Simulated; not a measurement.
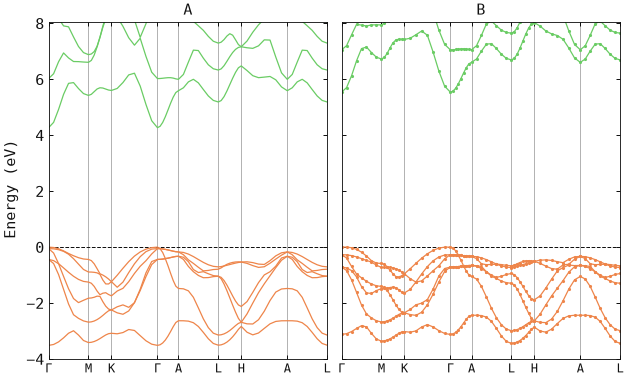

Band structures of two compounds with space group P-3m1 and 3 atoms in the cell that differ in one element, each in its own cell. Zero is the valence-band top, or the Fermi level for a metal. DFT, PBE, PAW with the program's default frozen-core files, scalar-relativistic, no spin polarisation.

**Which panel is which compound? They are MgCl$_{2}$ and MgBr$_{2}$.**

A is MgBr$_{2}$; B is MgCl$_{2}$. Gaps along the path: MgCl$_{2}$ 5.54 eV (direct), at 22.7 Å³ per atom; MgBr$_{2}$ 4.27 eV (direct), at 26.2 Å³ per atom. Going from Cl to the heavier Br narrows the gap by 1.27 eV.

MgBr$_{2}$: the atoms aren't at rest in this cell (largest force 0.3 eV/Å), so the relaxed material can differ.

Of two timed runs behind this (inputs of 3 atoms), the shorter needed 13 s of wall time and the longer 21 s, on one thread (processor not recorded). The program was a development build.
